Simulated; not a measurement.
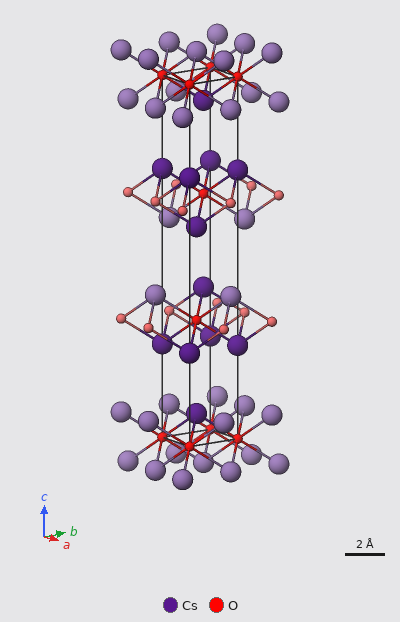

**Figure 1.** The structure as given in the input (ball-and-stick view of the cell 3 times as large as that of the calculation, set on its symmetry axes, seen slightly off an axis; neighbours outside the cell are drawn fainter). An atom can appear more than once, as a periodic image. Near neighbours in the periodic cell (some may lie outside the picture): Cs has 3 O at 2.71 Å; O has 6 Cs at 2.71 Å.

**Geometry relaxation, with input and output: Cs$_{2}$O (part 1 of 2)**

System: Cs$_{2}$O (3 atoms in the cell).
Method: DFT, PBE, PAW with the program's default frozen-core files, scalar-relativistic, no spin polarisation.

The structure derives from a Materials Project entry. Its volume is 0.85 times that of the source entry. It belongs to a series of runs on one base structure; here: shape and atoms relaxed at 0.85 of the volume.

Input
```yaml
crystal:
  lattice:
    - [1.9882823514, 1.1479353508, 6.3448008323]
    - [-1.9882823514, 1.1479353508, 6.3448008323]
    - [0.0, -2.2958707017, 6.3448008323]
  atoms:
    - { symbol: Cs, position: [0.25788143, 0.25788143, 0.25788143] }
    - { symbol: Cs, position: [0.74211857, 0.74211857, 0.74211857] }
    - { symbol: O, position: [0.0, 0.0, 0.0] }
kpoints:
  mp_grid: { grid: [8, 8, 8] }
scf:
  occupations: { method: fermi_dirac, width: 0.03 }
hamiltonian:
  xc: pbe
  pseudopotentials: { kind: paw }
output:
  forces: true
  stress: true
relax:
  f_tol: 0.01
  max_steps: 30
  cell: { stress_tol: 0.1, fix: [volume] }
```

Run as:
```bash
dft run input.yaml --threads 1 --pin off --max-ram 3072MiB --backend cpu --events-out ev --progress --plain --runs-dir out
```

What the program printed
```
basis.fft_grid_basis auto: the FFT boxes are laid along the combinations [[1, 0, -1], [0, 1, -1], [0, 0, 1]] of the cell's own vectors, 3.977, 3.977 and 6.747 Å long. The dense box has 27×27×48 points. Along the cell's own vectors, as sized, it would have 48×48×48, 3.16 times as many. Of the 12 symmetry operations that the crystal satisfies within crystal.symmetry.tolerance (time reversal apart; of a slab, those that keep its plane) the dense box along the cell's own vectors carries 12, and the one as laid loses 8 of those. basis.fft_grid_basis: typed keeps the cell's own vectors: state it where this run's energies or levels are differenced outside the engine with another run's, or held beside a run that keeps those vectors.
Engine: dft, x86_64-unknown-linux-gnu
Pseudopotentials: kind: paw
Pseudopotential: Cs, paw, valence charge 9, recommended cutoff 420 eV (normal), Cs.paw
Pseudopotential: O, paw, valence charge 6, recommended cutoff 420 eV (normal), O.paw
Functional definition: PBE
  parameter kappa = 0.804
  parameter beta = 0.06672455060314922
  exchange = pbe_x(kappa = kappa, mu = beta*pi^2/3)
  correlation = pbe_c(beta = beta)
Crystal: 3 atoms, lattice volume = 86.889 Å³
Basis set: ecut = 420 eV, 1725 PW (Γ), FFT grids on a1−a3, a2−a3, a3, exchange–correlation on 54×54×96 points (8 copies of the dense FFT grid, shifted against one another)
Bands: 16, of which v1, the nominal top of the filled ones, is band 12 counted from 1 (11 counted from 0)
Symmetry: 12 space group operations
Space group: R-3m (ITA 166), of the structure as read, at distance tolerance 4.4e-5 Å
k-points: 65 of 512
Non-local potential: Cs, projectors of the file, l = 0: 3, l = 1: 2, l = 2: 2, l = 3: 2
Non-local potential: O, projectors of the file, l = 0: 2, l = 1: 2, l = 2: 1
PAW form: soft (Blöchl's): semilocal exchange-correlation on the pseudo side does not see the compensation charge
PAW one-centre angular grid: Cs, 194 points (default); XC on 64 Gauss nodes
PAW one-centre angular grid: O, 110 points (default); XC on 64 Gauss nodes
Initial density: superposition of atomic densities (neutral atoms: chi_scale 0, normalization atom), corrected by the library's trained network
Initial wavefunctions: pseudopotential atomic-orbital guess
Functional: x = pbe(κ = 0.804, μ = 0.2195149727645171), c = pbe(β = 0.06672455060314922)
SCF iter   1: F=—  HF=-11909.122462 eV  |F-HF|=—  |Δ(HF+E_count)|=         —  Δρ=5.46e-3  dr2=4.79e-2  ethr=1.77e-3  ⟨swp⟩=8.5  Hψ=6341  notcnv=0
preconditioner: auto → none  [insulator: Δε(μ)=1.411 eV  Ē_g=10.435 eV  σ=0.030 eV  W_gap=1.00  n_scr=16 (ndim 8)  ℏωp=17.8 eV  f_vac=0.028  D(μ)=0.00/eV (n_scr^D=0)  ε∞_Penn≈3.9]
SCF iter   2: F=—  HF=-11909.135319 eV  |F-HF|=—  |Δ(HF+E_count)|=   1.29e-2  Δρ=1.04e-2  dr2=1.11e-1  ethr=2.00e-4  ⟨swp⟩=3.0  Hψ=2634  notcnv=0  recentre
SCF iter   3: F=—  HF=-11909.115298 eV  |F-HF|=—  |Δ(HF+E_count)|=   2.00e-2  Δρ=1.13e-3  dr2=1.58e-3  ethr=2.00e-4  ⟨swp⟩=2.2  Hψ=1960  notcnv=0
SCF iter   4: F=—  HF=-11909.115713 eV  |F-HF|=—  |Δ(HF+E_count)|=   4.14e-4  Δρ=1.80e-4  dr2=2.04e-5  ethr=6.58e-6  ⟨swp⟩=2.8  Hψ=2547  notcnv=0
SCF iter   5: F=—  HF=-11909.115758 eV  |F-HF|=—  |Δ(HF+E_count)|=   4.51e-5  Δρ=4.35e-5  dr2=1.59e-6  ethr=8.51e-8  ⟨swp⟩=2.0  Hψ=1708  notcnv=0
SCF iter   6: F=—  HF=-11909.115759 eV  |F-HF|=—  |Δ(HF+E_count)|=   1.73e-6  Δρ=1.89e-5  dr2=4.38e-7  ethr=6.64e-9  ⟨swp⟩=2.1  Hψ=1713  notcnv=0
SCF iter   7: F=-11909.115759 eV  HF=-11909.115759 eV  |F-HF|=2.11e-10  |Δ(HF+E_count)|=   6.96e-8  Δρ=3.79e-6  dr2=1.39e-8  ethr=4.17e-10  ⟨swp⟩=3.0  Hψ=4267  notcnv=0
SCF 1 converged in 7 iterations: F = -11909.115759 eV  dr2 = 1.39e-8
  greatest PAW one-centre occupation: 0.928 electrons in one spin orbital (limit 2), on the Cs atom at site 1 (counted from 0), in its partial waves of l = 0
relax step   1: F+E_penalty+E_count = -11909.11575942 eV  Δ(F+E_penalty+E_count) = +0.000e0 eV  max|allowed force component| = 8.457e-1 eV/Å  Δτ_max = 0.0000 Å  P = +6.198 GPa  Ω = 86.889 Å³  fix = [volume]  reactions: volume +6.198 GPa  (7 SCF iters, dr2 threshold 1.00e-7 eV, accepted)
Initial density: handed on by an earlier stage of this run
Initial wavefunctions: those handed on with the density
SCF iter   1: F=—  HF=-11909.335125 eV  |F-HF|=—  |Δ(HF+E_count)|=         —  Δρ=2.26e-2  dr2=9.18e-1  ethr=3.10e-3  ⟨swp⟩=6.7  Hψ=5944  notcnv=0
preconditioner: auto → none  [insulator: Δε(μ)=1.098 eV  Ē_g=10.124 eV  σ=0.030 eV  W_gap=1.00  n_scr=16 (ndim 8)  ℏωp=17.8 eV  f_vac=0.003  D(μ)=0.00/eV (n_scr^D=0)  ε∞_Penn≈4.1]
SCF iter   2: F=—  HF=-11909.172603 eV  |F-HF|=—  |Δ(HF+E_count)|=   1.63e-1  Δρ=4.54e-3  dr2=2.95e-2  ethr=3.10e-3  ⟨swp⟩=3.2  Hψ=2152  notcnv=0
SCF iter   3: F=—  HF=-11909.164523 eV  |F-HF|=—  |Δ(HF+E_count)|=   8.08e-3  Δρ=1.82e-3  dr2=2.54e-3  ethr=1.23e-4  ⟨swp⟩=3.0  Hψ=2000  notcnv=0
SCF iter   4: F=—  HF=-11909.164467 eV  |F-HF|=—  |Δ(HF+E_count)|=   5.58e-5  Δρ=8.24e-4  dr2=4.77e-4  ethr=1.06e-5  ⟨swp⟩=2.3  Hψ=1794  notcnv=0
SCF iter   5: F=—  HF=-11909.164556 eV  |F-HF|=—  |Δ(HF+E_count)|=   8.87e-5  Δρ=1.49e-4  dr2=1.39e-5  ethr=1.99e-6  ⟨swp⟩=2.8  Hψ=1686  notcnv=0
SCF iter   6: F=—  HF=-11909.164572 eV  |F-HF|=—  |Δ(HF+E_count)|=   1.67e-5  Δρ=1.27e-5  dr2=1.16e-7  ethr=1.25e-9  ⟨swp⟩=3.9  Hψ=4576  notcnv=0
SCF iter   7: F=-11909.164573 eV  HF=-11909.164573 eV  |F-HF|=5.86e-9  |Δ(HF+E_count)|=   2.81e-7  Δρ=1.56e-6  dr2=2.15e-9  ethr=4.83e-10  ⟨swp⟩=2.8  Hψ=3830  notcnv=0
SCF 2 converged in 7 iterations: F = -11909.164573 eV  dr2 = 2.15e-9
relax step   2: F+E_penalty+E_count = -11909.16457255 eV  Δ(F+E_penalty+E_count) = -4.881e-2 eV  max|allowed force component| = 6.177e-1 eV/Å  Δτ_max = 0.1950 Å  P = +2.612 GPa  Ω = 86.889 Å³  energy of the carried Pulay correction = +2.412e-16 eV  fix = [volume]  reactions: volume +2.612 GPa  (7 SCF iters, dr2 threshold 3.00e-7 eV, accepted)
Basis set: ecut = 420 eV, 1683 PW (Γ), FFT grids on a1−a3, a2−a3, a3, exchange–correlation on 54×54×96 points (8 copies of the dense FFT grid, shifted against one another)
iter 1 solved again at ethr=5.45e-4 eV; its pass at ethr=3.10e-3 eV (dr2=1.31e-1 eV) is discarded
SCF iter   1: F=—  HF=-11909.242379 eV  |F-HF|=—  |Δ(HF+E_count)|=         —  Δρ=8.34e-3  dr2=1.25e-1  ethr=5.45e-4  ⟨swp⟩=1.0  Hψ=7192  notcnv=0
preconditioner: auto → none  [insulator: Δε(μ)=1.989 eV  Ē_g=10.604 eV  σ=0.030 eV  W_gap=1.00  n_scr=16 (ndim 8)  ℏωp=17.8 eV  f_vac=0.007  D(μ)=0.00/eV (n_scr^D=0)  ε∞_Penn≈3.8]
SCF iter   2: F=—  HF=-11909.218212 eV  |F-HF|=—  |Δ(HF+E_count)|=   2.42e-2  Δρ=2.00e-3  dr2=6.86e-3  ethr=5.21e-4  ⟨swp⟩=2.8  Hψ=1881  notcnv=0
SCF iter   3: F=—  HF=-11909.216501 eV  |F-HF|=—  |Δ(HF+E_count)|=   1.71e-3  Δρ=8.54e-4  dr2=5.64e-4  ethr=2.86e-5  ⟨swp⟩=2.3  Hψ=2336  notcnv=0
SCF iter   4: F=—  HF=-11909.216453 eV  |F-HF|=—  |Δ(HF+E_count)|=   4.82e-5  Δρ=2.33e-4  dr2=4.00e-5  ethr=2.35e-6  ⟨swp⟩=2.9  Hψ=1701  notcnv=0
SCF iter   5: F=—  HF=-11909.216465 eV  |F-HF|=—  |Δ(HF+E_count)|=   1.26e-5  Δρ=4.73e-5  dr2=1.03e-6  ethr=1.67e-7  ⟨swp⟩=2.3  Hψ=1675  notcnv=0
SCF iter   6: F=-11909.216466 eV  HF=-11909.216466 eV  |F-HF|=2.30e-9  |Δ(HF+E_count)|=   9.14e-7  Δρ=7.32e-6  dr2=5.09e-8  ethr=1.25e-9  ⟨swp⟩=4.0  Hψ=3639  notcnv=0
SCF 3 converged in 6 iterations: F = -11909.216466 eV  dr2 = 5.09e-8
relax step   3: F+E_penalty+E_count = -11909.21646635 eV  Δ(F+E_penalty+E_count) = -5.189e-2 eV  max|allowed force component| = 2.009e-2 eV/Å  Δτ_max = 0.0780 Å  P = +3.901 GPa  Ω = 86.889 Å³  energy of the carried Pulay correction = -1.206e-17 eV  fix = [volume]  reactions: volume +3.901 GPa  (6 SCF iters, dr2 threshold 3.00e-7 eV, accepted)
iter 1 solved again at ethr=2.62e-7 eV; its pass at ethr=3.10e-3 eV (dr2=6.28e-5 eV) is discarded
SCF iter   1: F=—  HF=-11909.216740 eV  |F-HF|=—  |Δ(HF+E_count)|=         —  Δρ=2.55e-4  dr2=6.33e-5  ethr=2.62e-7  ⟨swp⟩=2.3  Hψ=6938  notcnv=0
preconditioner: auto → none  [insulator: Δε(μ)=1.713 eV  Ē_g=10.470 eV  σ=0.030 eV  W_gap=1.00  n_scr=16 (ndim 8)  ℏωp=17.8 eV  f_vac=0.007  D(μ)=0.00/eV (n_scr^D=0)  ε∞_Penn≈3.9]
SCF iter   2: F=—  HF=-11909.216744 eV  |F-HF|=—  |Δ(HF+E_count)|=   3.30e-6  Δρ=8.75e-5  dr2=5.03e-6  ethr=2.62e-7  ⟨swp⟩=3.0  Hψ=1699  notcnv=0
SCF iter   3: F=—  HF=-11909.216744 eV  |F-HF|=—  |Δ(HF+E_count)|=   7.07e-7  Δρ=3.49e-5  dr2=1.06e-6  ethr=2.09e-8  ⟨swp⟩=2.8  Hψ=1972  notcnv=0
SCF iter   4: F=—  HF=-11909.216745 eV  |F-HF|=—  |Δ(HF+E_count)|=   1.97e-7  Δρ=7.94e-6  dr2=6.39e-8  ethr=4.40e-9  ⟨swp⟩=2.3  Hψ=1580  notcnv=0
iter 5 did not close the SCF: its close was put off for the readings that it lacked (scf_convergence_deferred on its scf_iter line)
SCF iter   5: F=-11909.216745 eV  HF=-11909.216745 eV  |F-HF|=7.86e-10  |Δ(HF+E_count)|=   5.64e-9  Δρ=2.29e-6  dr2=3.10e-9  ethr=2.66e-10  ⟨swp⟩=2.1  Hψ=1679  notcnv=0
SCF iter   6: F=-11909.216745 eV  HF=-11909.216745 eV  |F-HF|=8.00e-11  |Δ(HF+E_count)|=   1.57e-9  Δρ=3.25e-7  dr2=6.01e-11  ethr=1.29e-11  ⟨swp⟩=1.8  Hψ=3178  notcnv=0
SCF 4 converged in 6 iterations: F = -11909.216745 eV  dr2 = 6.01e-11
relax step   4: F+E_penalty+E_count = -11909.21674455 eV  Δ(F+E_penalty+E_count) = -2.782e-4 eV  max|allowed force component| = 3.897e-3 eV/Å  Δτ_max = 0.0031 Å  P = +3.864 GPa  Ω = 86.889 Å³  energy of the carried Pulay correction = +2.412e-17 eV  fix = [volume]  reactions: volume +3.864 GPa  (6 SCF iters, dr2 threshold 3.32e-8 eV, accepted)
iter 1 solved again at ethr=3.31e-7 eV; its pass at ethr=3.10e-3 eV (dr2=7.93e-5 eV) is discarded
SCF iter   1: F=—  HF=-11909.216893 eV  |F-HF|=—  |Δ(HF+E_count)|=         —  Δρ=2.68e-4  dr2=4.56e-5  ethr=3.31e-7  ⟨swp⟩=2.7  Hψ=7295  notcnv=0
preconditioner: auto → none  [insulator: Δε(μ)=1.719 eV  Ē_g=10.475 eV  σ=0.030 eV  W_gap=1.00  n_scr=16 (ndim 8)  ℏωp=17.8 eV  f_vac=0.007  D(μ)=0.00/eV (n_scr^D=0)  ε∞_Penn≈3.9]
SCF iter   2: F=—  HF=-11909.216904 eV  |F-HF|=—  |Δ(HF+E_count)|=   1.14e-5  Δρ=1.19e-4  dr2=8.42e-6  ethr=1.90e-7  ⟨swp⟩=2.5  Hψ=1868  notcnv=0
SCF iter   3: F=—  HF=-11909.216907 eV  |F-HF|=—  |Δ(HF+E_count)|=   2.89e-6  Δρ=3.49e-5  dr2=2.07e-6  ethr=3.51e-8  ⟨swp⟩=2.4  Hψ=1632  notcnv=0
SCF iter   4: F=—  HF=-11909.216906 eV  |F-HF|=—  |Δ(HF+E_count)|=   8.60e-7  Δρ=9.46e-6  dr2=5.30e-8  ethr=8.64e-9  ⟨swp⟩=2.2  Hψ=1611  notcnv=0
SCF iter   5: F=—  HF=-11909.216906 eV  |F-HF|=—  |Δ(HF+E_count)|=   4.18e-8  Δρ=2.60e-6  dr2=4.45e-9  ethr=2.21e-10  ⟨swp⟩=2.0  Hψ=1719  notcnv=0
SCF iter   6: F=-11909.216906 eV  HF=-11909.216906 eV  |F-HF|=1.07e-10  |Δ(HF+E_count)|=  4.75e-10  Δρ=3.45e-7  dr2=6.04e-11  ethr=1.00e-12  ⟨swp⟩=3.6  Hψ=4357  notcnv=0
SCF 5 converged in 6 iterations: F = -11909.216906 eV  dr2 = 6.04e-11
relax step   5: F+E_penalty+E_count = -11909.21690638 eV  Δ(F+E_penalty+E_count) = -1.618e-4 eV  max|allowed force component| = 4.170e-3 eV/Å  Δτ_max = 0.0025 Å  P = +3.845 GPa  Ω = 86.889 Å³  fix = [volume]  reactions: volume +3.845 GPa  (6 SCF iters, accepted)
Basis set: ecut = 420 eV, 1683 PW (Γ), FFT grids on a1−a3, a2−a3, a3, exchange–correlation on 54×54×90 points (8 copies of the dense FFT grid, shifted against one another)
Initial wavefunctions: pseudopotential atomic-orbital guess (no wavefunctions were taken with the density)
iter 1 solved again at ethr=1.59e-5 eV; its pass at ethr=3.10e-3 eV (dr2=3.82e-3 eV) is discarded
```

The run behind this (3 atoms in its input) took 32 s of wall time on one thread of Intel Xeon Platinum 8259CL (Skylake/Cascade Lake), with a peak memory of 0.44 GiB. The host was shared, and the program was a development build.
